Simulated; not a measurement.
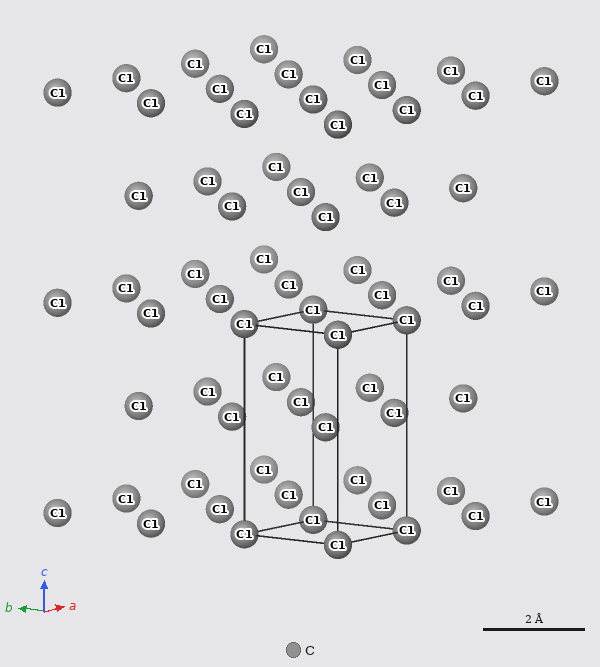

Reference structure: a symmetric starting cell of C (made from another compound by putting C in place of Sn). Style: ball-and-stick. Shown: the conventional cell (2 times the calculation's cell), repeated 3 × 3 × 2 with one cell outlined, from a free direction. Lengths and directions refer to the drawn axes.

Method: DFT PBE, scalar-relativistic, plane waves, PAW. Set-up: plane-wave cutoff 420 eV; k-point mesh 24 × 24 × 24; occupations gaussian; smearing width 0.1 eV; no spin polarisation.

Now this is done to it. The cell is strained by −0.3 % along c and +2.7 % across it (volume +5.0 %), the atoms keeping their fractional coordinates. No relaxation follows. The starting cell wasn't computed here and needn't be at equilibrium, so pressure and forces aren't due to the change alone.

Input file:
```yaml
crystal:
  lattice:
    - [-1.1888718923, 1.1888718923, 2.1153737989]
    - [1.1888718923, -1.1888718923, 2.1153737989]
    - [1.1888718923, 1.1888718923, -2.1153737989]
  atoms:
    - { symbol: C, position: [0.0, 0.0, 0.0] }
basis:
  ecutwfc: 420
kpoints:
  mp_grid: { grid: [24, 24, 24] }
hamiltonian:
  xc: pbe
scf:
  occupations: { method: gaussian, width: 0.1 }
output:
  forces: true
  stress: true
  eigenvalues: true
```

Launched with:
```bash
dft run input.yaml --threads 1 --pin off --max-ram 1331MiB --backend cpu --events-out ev --progress --plain --runs-dir out
```

### Predict the response.

The pressure is −31.6 GPa (not all of it need come from the change, since the unchanged cell can be under pressure at this level too). The principal stresses (compression positive) are −20.6 GPa along c and −37.1 GPa across it. All forces vanish by symmetry. The space group stays I4/mmm (No. 139).

The changed structure in the same view:

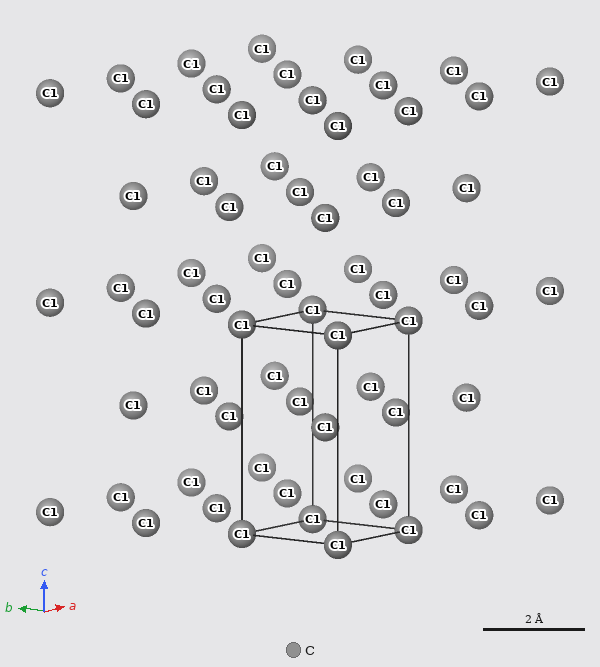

Timing: the PBE single point behind this took 12 s on one thread (processor not recorded). The program was a development build.
